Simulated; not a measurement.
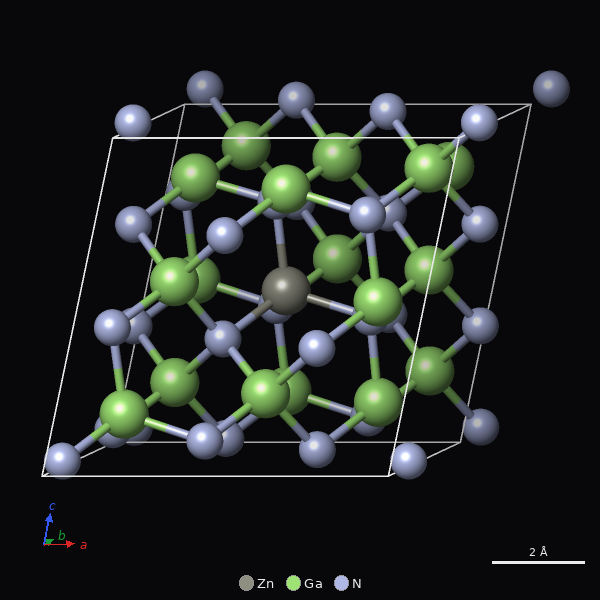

A ball-and-stick rendering, viewed from a general direction. Atoms at the boundary of the supercell (the box) are drawn once for each face, edge or corner they touch. The host is GaN, in a cell of 36 sites, and the cell carries a charge of -1.

Question: Describe the defect.

Answer: Zinc on a gallium site (a substitutional impurity). It is bonded to four N in a tetrahedral arrangement at about 2.0 Å.

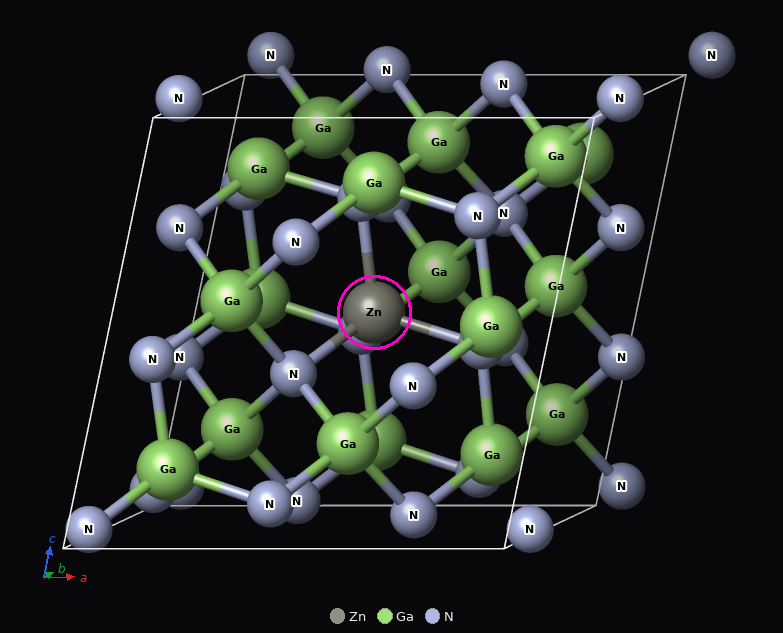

The same cell with a ring at the defect's site.

The atoms were relaxed in the host's cell with DFT PBEsol, scalar-relativistic, plane waves, PAW.

Cost: the PBEsol relaxation behind this (36 atoms in its input) took 3 min of wall time on 4 threads of AMD EPYC (Zen 3), with a peak memory of 1.7 GiB. The machine was shared, and the program was a development build.
